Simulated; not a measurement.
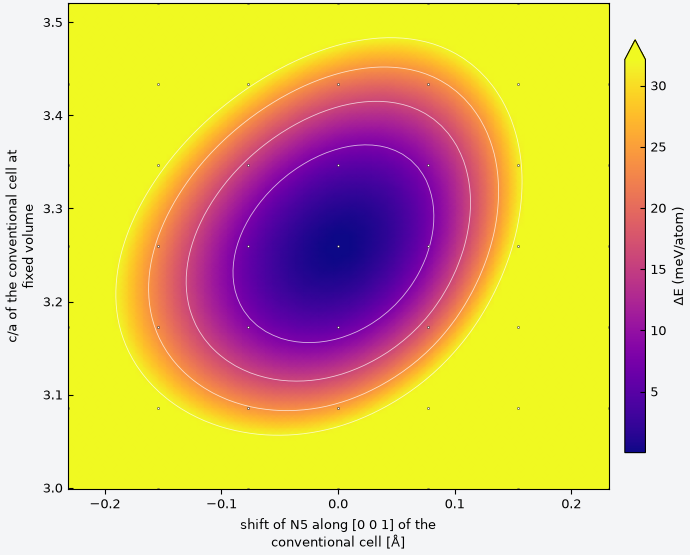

In₃GaN₄ (P3m1, No. 156; 8 atoms in the cell). The energy is mapped over a free internal coordinate and the cell. First axis: shift of N5 along [0 0 1] of the conventional cell, Cartesian (0 0 1), its symmetry partners moved as symmetry demands (measured in the relaxed cell). Second axis: c/a of the conventional cell at fixed volume. Nothing is relaxed (all other coordinates fixed). Grid: 7 × 7 points. Points are written as (first, second). Energies are in meV/atom, from the lowest grid point. All numbers below come from DFT PBEsol, scalar-relativistic, plane waves, PAW. Settings: cutoff 520 eV, k-mesh 15×15×4 in the order of the run's cell vectors, gaussian smearing 0.15 eV, no spin polarisation.

The picture shows a smooth colour map with a few white contour lines, dots at the grid points, one colour for all values above the top of the scale. Between grid points the surface is interpolated.

### Where is the minimum, and how stiff is the well along each coordinate?

The interpolated minimum is at the first coordinate ≈ 0.000 Å, the second coordinate ≈ 3.259. The curvatures there are about 19 eV/Å² and 12 eV, with a cross term of about −4.3 eV/Å (per cell of 8 atoms). Round the minimum the valley is somewhat tilted: raising the first coordinate shifts the best value of the second coordinate upwards (coupling k₁₂/√(k₁₁k₂₂) about −0.3).

PAW datasets: the set soft_1.

Cost: the run behind this (8 atoms in its input) needed 29 min of wall time on 4 threads of Arm Neoverse N1. The command was `dft run input.yaml --threads 4 --pin off --max-ram 8192MiB --backend cpu --events-out ev --progress --plain --runs-dir out`. The host was shared, and the program was a development build.
